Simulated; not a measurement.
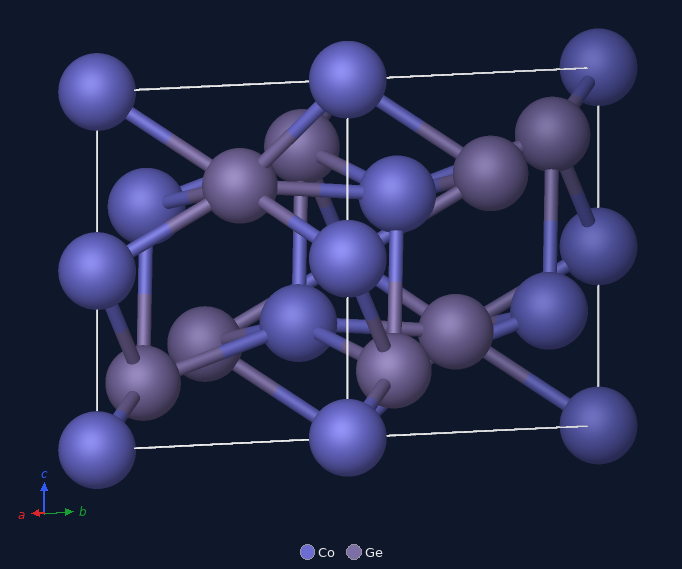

Structure drawing (ball-and-stick), viewed along [110]. The edges of the conventional unit cell are marked.

Edges and angles: a = 11.519 Å, b = 3.713 Å, c = 5.101 Å, α = 90.00°, β = 99.10°, γ = 90.00°.

Bonds are drawn for Co–Ge up to 3.02 Å (cut-off distances).

The composition is CoGe.

**Lattice type?**

Base-centred monoclinic.

**Describe the environment of the Ge atoms.**

Six Co at about 2.4 to 2.6 Å. Some metal-metal contacts may not be counted.

**Describe the bonded network.**

The bonds build a three-dimensional framework.

It goes back to a structure listed in the Materials Project. The cell was then strained or its atoms displaced on purpose. The program was used for an electronic-structure calculation on it.

At this level of theory the cell isn't at rest (stretched, at -8 GPa), so its distances can differ from those at equilibrium, the more so the softer the solid.

The PBEsol single point behind this (8 atoms in its input) took 56 s of wall time on 2 threads of Intel Xeon 6975P-C (Granite Rapids), with a peak memory of 1.8 GiB. The host was shared, and the program was a development build.
